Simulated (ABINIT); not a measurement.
# Phonons q calculation, with input and output: PbS (part 2 of 2)

PbS (Fm-3m, 2 atoms in the cell); Kohn-Sham DFT of a periodic cell, LDA, PseudoDojo NC SR LDA v0.4.1 standard, no spin polarisation (ABINIT 10.8.3); cutoff 761.92 eV, 4×4×4 k-mesh, fermi-dirac of 0.05 eV. The structure derives from an entry of the Crystallography Open Database.

Geometry of the input (Å; fractional positions):
```
0.0000  2.9204  2.9204
2.9204  0.0000  2.9204
2.9204  2.9204  0.0000
Pb 0.0000  0.0000  0.0000
S  0.5000  0.5000  0.5000
```

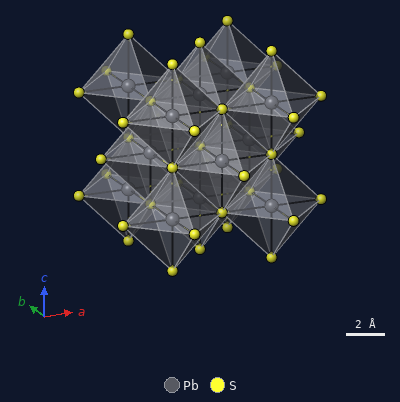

The input geometry (polyhedral view of the cell 4 times as large as that of the calculation, set on its symmetry axes, seen slightly off an axis; polyhedra are completed across the faces of the cell).

### The program's output, continued
```
 cartesian forces (eV/Angstrom) at end:
    1     -0.00000000000000    -0.00000000000000    -0.00000000000000
    2     -0.00000000000000    -0.00000000000000    -0.00000000000000
 frms,max,avg= 0.0000000E+00 0.0000000E+00   0.000E+00  0.000E+00  0.000E+00 e/A
 length scales=  7.804688284100  7.804688284100  7.804688284100 bohr
              =  4.130063175345  4.130063175345  4.130063175345 angstroms
 Fermi (or HOMO) energy (hartree) =   0.18648   Average Vxc (hartree)=  -0.38615
 Eigenvalues (hartree) for nkpt=  10  k points:
 kpt#   1, nband= 18, wtk=  0.09375, kpt= -0.1250 -0.2500  0.0000 (reduced coord)
  -0.43944   -0.43857   -0.43823   -0.43756   -0.43720   -0.31611   -0.09147    0.07985
   0.08314    0.13939    0.24627    0.32214    0.33333    0.38977    0.48168    0.49396
   0.56657    0.57467
      occupation numbers for kpt#   1
   2.00000    2.00000    2.00000    2.00000    2.00000    2.00000    2.00000    2.00000
   2.00000    2.00000    0.00000    0.00000    0.00000    0.00000    0.00000    0.00000
   0.00000    0.00000
 prteigrs : prtvol=0 or 1, do not print more k-points.

--- !EnergyTerms
iteration_state     : {dtset: 1, }
comment             : Components of total free energy in Hartree
kinetic             :  3.83574769416449E+01
hartree             :  1.47718907551403E+01
xc                  : -2.29214134922731E+01
Ewald energy        : -5.64785311541686E+01
psp_core            :  3.14059662304730E+00
local_psp           : -4.54959713761351E+01
non_local_psp       : -1.27336718911615E+01
internal            : -8.13596235939058E+01
'-kT*entropy'       : -1.37608111825944E-09
total_energy        : -8.13596235952819E+01
total_energy_eV     : -2.21390814247885E+03
band_energy         : -4.73832607641985E+00
...

 Cartesian components of stress tensor (hartree/bohr^3)
  sigma(1 1)= -9.72645791E-07  sigma(3 2)=  0.00000000E+00
  sigma(2 2)= -9.72645791E-07  sigma(3 1)=  0.00000000E+00
  sigma(3 3)= -9.72645791E-07  sigma(2 1)=  0.00000000E+00

-Cartesian components of stress tensor (GPa)         [Pressure=  2.8616E-02 GPa]
- sigma(1 1)= -2.86162272E-02  sigma(3 2)=  0.00000000E+00
- sigma(2 2)= -2.86162272E-02  sigma(3 1)=  0.00000000E+00
- sigma(3 3)= -2.86162272E-02  sigma(2 1)=  0.00000000E+00

================================================================================
== DATASET  2 ==================================================================

--- !DatasetInfo
iteration_state: {dtset: 2, }
dimensions: {natom: 2, nkpt: 256, mband: 18, nsppol: 1, nspinor: 1, nspden: 1, mpw: 2400, }
cutoff_energies: {ecut:  28.0, pawecutdg:  -1.0, }
electrons: {nelect:   2.00000000E+01, charge:   0.00000000E+00, occopt:   3.00000000E+00, tsmear:   1.83746611E-03, }
meta: {optdriver: 1, rfphon: 1, }
...

 mkfilename : getwfk/=0, take file _WFK from output of DATASET   1.

 Exchange-correlation functional for the present dataset will be:
  LDA: Perdew-Wang 92 LSD fit to Ceperley-Alder data - ixc=7
  J.P.Perdew and Y.Wang, PRB 45, 13244 (1992)

 Real(R)+Recip(G) space primitive vectors, cartesian coordinates (Bohr,Bohr^-1):
 R(1)=  0.0000000  5.5187480  5.5187480  G(1)= -0.0906003  0.0906003  0.0906003
 R(2)=  5.5187480  0.0000000  5.5187480  G(2)=  0.0906003 -0.0906003  0.0906003
 R(3)=  5.5187480  5.5187480  0.0000000  G(3)=  0.0906003  0.0906003 -0.0906003
 Unit cell volume ucvol=  3.3616438E+02 bohr^3
 Angles (23,13,12)=  6.00000000E+01  6.00000000E+01  6.00000000E+01 degrees
 setup1 : take into account q-point for computing boxcut.

 getcut: wavevector=  0.5000  0.0000  0.5000  ngfft=  40  40  40
         ecut(hartree)=     28.000   => boxcut(ratio)=   2.09849
--------------------------------------------------------------------------------

 ==>  initialize data related to q vector <==

 The list of irreducible perturbations for this q vector is:
    1)    idir= 1    ipert=   1
    2)    idir= 2    ipert=   1
    3)    idir= 1    ipert=   2
    4)    idir= 2    ipert=   2

================================================================================

 The perturbation idir=   3  ipert=   1 is
 symmetric of a previously calculated perturbation.
 So, its SCF calculation is not needed.

 The perturbation idir=   3  ipert=   2 is
 symmetric of a previously calculated perturbation.
 So, its SCF calculation is not needed.

--------------------------------------------------------------------------------
 Perturbation wavevector (in red.coord.)   0.500000  0.000000  0.500000
 Perturbation : displacement of atom   1   along direction   1
 Found     2 symmetries that leave the perturbation invariant.
 symkpt : the number of k-points, thanks to the symmetries,
 is reduced to   128 .

--------------------------------------------------------------------------------

--------------------------------------------------------------------------------

 dfpt_looppert : total number of electrons, from k and k+q
  fully or partially occupied states are    2.000000E+01 and    2.000000E+01.
 Initialisation of the first-order wave-functions :
  ireadwf=   0

--- !BeginCycle
iteration_state: {dtset: 2, }
solver: {iscf: 7, nstep: 80, nline: 4, wfoptalg: 0, }
tolerances: {tolvrs: 1.00E-08, }
...

     iter   2DEtotal(Ha)        deltaE(Ha) residm    vres2
-ETOT  1   4.0530731035504     -1.166E+04 1.731E+01 1.160E+03
 ETOT  2   1.6855506840619     -2.368E+00 1.161E-01 2.803E+02
 ETOT  3   1.6201415960294     -6.541E-02 1.789E-02 1.053E+00
 ETOT  4   1.6195998854909     -5.417E-04 1.333E-02 3.871E-01
 ETOT  5   1.6195132660813     -8.662E-05 3.080E-03 2.173E-03
 ETOT  6   1.6195127739373     -4.921E-07 2.465E-03 3.605E-04
 ETOT  7   1.6195127204936     -5.344E-08 6.036E-04 6.801E-05
 ETOT  8   1.6195127122663     -8.227E-09 5.966E-04 1.658E-06
 ETOT  9   1.6195127117697     -4.966E-10 1.484E-04 2.167E-07
 ETOT 10   1.6195127116424     -1.273E-10 1.591E-04 2.074E-09

 At SCF step   10       vres2   =  2.07E-09 < tolvrs=  1.00E-08 =>converged.
================================================================================

 ----iterations are completed or convergence reached----

 Mean square residual over all n,k,spin=   37.521E-08; max=  15.911E-05

 2DEtotal=    0.1619512712E+01 Ha. Also 2DEtotal=    0.440691859268E+02 eV
    (2DErelax=   -1.1661056833E+04 Ha. 2DEnonrelax=    1.1662676346E+04 Ha)
    (  non-var. 2DEtotal :    1.6195242761E+00 Ha)

--------------------------------------------------------------------------------
 Perturbation wavevector (in red.coord.)   0.500000  0.000000  0.500000
 Perturbation : displacement of atom   1   along direction   2
 Found     2 symmetries that leave the perturbation invariant.
 symkpt : the number of k-points, thanks to the symmetries,
 is reduced to   144 .

--------------------------------------------------------------------------------

--------------------------------------------------------------------------------

 dfpt_looppert : total number of electrons, from k and k+q
  fully or partially occupied states are    2.000000E+01 and    2.000000E+01.
 Initialisation of the first-order wave-functions :
  ireadwf=   0

--- !BeginCycle
iteration_state: {dtset: 2, }
solver: {iscf: 7, nstep: 80, nline: 4, wfoptalg: 0, }
tolerances: {tolvrs: 1.00E-08, }
...

     iter   2DEtotal(Ha)        deltaE(Ha) residm    vres2
-ETOT  1   3.5635427648705     -1.154E+04 1.706E+01 4.980E+02
 ETOT  2   1.2546019353923     -2.309E+00 2.604E-01 1.745E+02
 ETOT  3   1.1972561185358     -5.735E-02 1.367E-02 1.024E+00
 ETOT  4   1.1968602058934     -3.959E-04 6.979E-03 4.379E-01
 ETOT  5   1.1967587822384     -1.014E-04 1.442E-03 3.225E-03
 ETOT  6   1.1967582331764     -5.491E-07 1.276E-03 3.560E-05
 ETOT  7   1.1967582218659     -1.131E-08 3.904E-04 8.749E-06
 ETOT  8   1.1967582202252     -1.641E-09 3.793E-04 1.496E-08
 ETOT  9   1.1967582201888     -3.638E-11 1.174E-04 4.147E-09

 At SCF step    9       vres2   =  4.15E-09 < tolvrs=  1.00E-08 =>converged.
================================================================================

 ----iterations are completed or convergence reached----

 Mean square residual over all n,k,spin=   29.698E-08; max=  11.742E-05

 2DEtotal=    0.1196758220E+01 Ha. Also 2DEtotal=    0.325654501726E+02 eV
    (2DErelax=   -1.1546040678E+04 Ha. 2DEnonrelax=    1.1547237436E+04 Ha)
    (  non-var. 2DEtotal :    1.1967557894E+00 Ha)

--------------------------------------------------------------------------------
 Perturbation wavevector (in red.coord.)   0.500000  0.000000  0.500000
 Perturbation : displacement of atom   2   along direction   1
 Found     2 symmetries that leave the perturbation invariant.
 symkpt : the number of k-points, thanks to the symmetries,
 is reduced to   128 .

--------------------------------------------------------------------------------

--------------------------------------------------------------------------------

 dfpt_looppert : total number of electrons, from k and k+q
  fully or partially occupied states are    2.000000E+01 and    2.000000E+01.
 Initialisation of the first-order wave-functions :
  ireadwf=   0

--- !BeginCycle
iteration_state: {dtset: 2, }
solver: {iscf: 7, nstep: 80, nline: 4, wfoptalg: 0, }
tolerances: {tolvrs: 1.00E-08, }
...

     iter   2DEtotal(Ha)        deltaE(Ha) residm    vres2
-ETOT  1   1.9547374533144     -4.628E+02 4.086E+00 2.399E+03
 ETOT  2   1.3565215972072     -5.982E-01 1.401E+00 2.171E+02
 ETOT  3   1.3284473447780     -2.807E-02 4.060E-01 1.253E+01
 ETOT  4   1.3228297453565     -5.618E-03 2.083E-01 4.831E+00
 ETOT  5   1.3222758461137     -5.539E-04 8.283E-02 5.180E-02
 ETOT  6   1.3222622122268     -1.363E-05 5.377E-02 1.563E-03
 ETOT  7   1.3222620091188     -2.031E-07 1.975E-02 6.802E-05
 ETOT  8   1.3222619960766     -1.304E-08 1.383E-02 9.763E-06
 ETOT  9   1.3222619936680     -2.409E-09 5.021E-03 6.063E-08
 ETOT 10   1.3222619936586     -9.493E-12 3.519E-03 9.042E-10

 At SCF step   10       vres2   =  9.04E-10 < tolvrs=  1.00E-08 =>converged.
================================================================================

 ----iterations are completed or convergence reached----

 Mean square residual over all n,k,spin=   39.148E-07; max=  35.186E-04

 2DEtotal=    0.1322261994E+01 Ha. Also 2DEtotal=    0.359805818278E+02 eV
    (2DErelax=   -4.6344317217E+02 Ha. 2DEnonrelax=    4.6476543416E+02 Ha)
    (  non-var. 2DEtotal :    1.3222613612E+00 Ha)

--------------------------------------------------------------------------------
 Perturbation wavevector (in red.coord.)   0.500000  0.000000  0.500000
 Perturbation : displacement of atom   2   along direction   2
 Found     2 symmetries that leave the perturbation invariant.
 symkpt : the number of k-points, thanks to the symmetries,
 is reduced to   144 .

--------------------------------------------------------------------------------

--------------------------------------------------------------------------------

 dfpt_looppert : total number of electrons, from k and k+q
  fully or partially occupied states are    2.000000E+01 and    2.000000E+01.
 Initialisation of the first-order wave-functions :
  ireadwf=   0

--- !BeginCycle
iteration_state: {dtset: 2, }
solver: {iscf: 7, nstep: 80, nline: 4, wfoptalg: 0, }
tolerances: {tolvrs: 1.00E-08, }
...

     iter   2DEtotal(Ha)        deltaE(Ha) residm    vres2
-ETOT  1   1.6457695800699     -4.419E+02 5.361E+00 1.016E+03
 ETOT  2   1.1551920655199     -4.906E-01 1.092E+00 7.412E+01
 ETOT  3   1.1359714871079     -1.922E-02 5.311E-01 7.809E+00
 ETOT  4   1.1317663446972     -4.205E-03 1.957E-01 9.859E-01
 ETOT  5   1.1315736243229     -1.927E-04 1.009E-01 1.253E-02
 ETOT  6   1.1315691032718     -4.521E-06 5.117E-02 1.295E-04
 ETOT  7   1.1315690657616     -3.751E-08 2.376E-02 1.079E-06
 ETOT  8   1.1315690655263     -2.353E-10 1.298E-02 1.100E-08
 ETOT  9   1.1315690655198     -6.423E-12 6.165E-03 1.463E-09

 At SCF step    9       vres2   =  1.46E-09 < tolvrs=  1.00E-08 =>converged.
================================================================================

 ----iterations are completed or convergence reached----

 Mean square residual over all n,k,spin=   11.160E-06; max=  61.654E-04

 2DEtotal=    0.1131569066E+01 Ha. Also 2DEtotal=    0.307915629059E+02 eV
    (2DErelax=   -4.4243080004E+02 Ha. 2DEnonrelax=    4.4356236910E+02 Ha)
    (  non-var. 2DEtotal :    1.1315693755E+00 Ha)

================================================================================

 ---- first-order wavefunction calculations are completed ----

 ==> Compute Derivative Database <==

  Dynamical matrix, in cartesian coordinates,
   if specified in the inputs, asr has been imposed
     j1       j2             matrix element
  dir pert dir pert     real part    imaginary part

   1    1   1    1         0.0196467389        -0.0000000041
   1    1   1    2         0.0083512188        -0.0000000481

   2    1   2    1         0.0335271816        -0.0000000083
   2    1   2    2        -0.0042867637         0.0000000603

   3    1   3    1         0.0196467389        -0.0000000041
   3    1   3    2         0.0083512188        -0.0000000481

   1    2   1    1         0.0083511529         0.0000000497
   1    2   1    2         0.0185767691        -0.0000000004

   2    2   2    1        -0.0042868061        -0.0000000588
   2    2   2    2         0.0248378539        -0.0000000008

   3    2   3    1         0.0083511529         0.0000000497
   3    2   3    2         0.0185767691        -0.0000000004

  Phonon wavevector (reduced coordinates) :  0.50000  0.00000  0.50000
 Phonon energies in Hartree :
   2.015442E-04  2.015442E-04  2.937822E-04  5.737636E-04  5.737636E-04
   6.537431E-04
 Phonon frequencies in cm-1    :
   4.423384E+01  4.423384E+01  6.447774E+01  1.259266E+02  1.259266E+02
   1.434800E+02

== END DATASET(S) ==============================================================
================================================================================

 -outvars: echo values of variables after computation  --------
            acell      7.8046882841E+00  7.8046882841E+00  7.8046882841E+00 Bohr
           etotal1    -8.1359623595E+01
           etotal2     1.1315690655E+00
            fcart1    -0.0000000000E+00 -0.0000000000E+00 -0.0000000000E+00
                      -0.0000000000E+00 -0.0000000000E+00 -0.0000000000E+00
            fcart2     0.0000000000E+00  0.0000000000E+00  0.0000000000E+00
                       0.0000000000E+00  0.0000000000E+00  0.0000000000E+00
            rprim      0.0000000000E+00  7.0710678120E-01  7.0710678120E-01
                       7.0710678120E-01  0.0000000000E+00  7.0710678120E-01
                       7.0710678120E-01  7.0710678120E-01  0.0000000000E+00
           strten1    -9.7264579137E-07 -9.7264579136E-07 -9.7264579137E-07
                       0.0000000000E+00  0.0000000000E+00  0.0000000000E+00
           strten2     0.0000000000E+00  0.0000000000E+00  0.0000000000E+00
                       0.0000000000E+00  0.0000000000E+00  0.0000000000E+00
           xangst      0.0000000000E+00  0.0000000000E+00  0.0000000000E+00
                       2.9203956781E+00  2.9203956781E+00  2.9203956781E+00
             xred      0.0000000000E+00  0.0000000000E+00  0.0000000000E+00
                       5.0000000000E-01  5.0000000000E-01  5.0000000000E-01
 Calculation completed.
```

Command: `abinit run.abi > log 2>&1`.
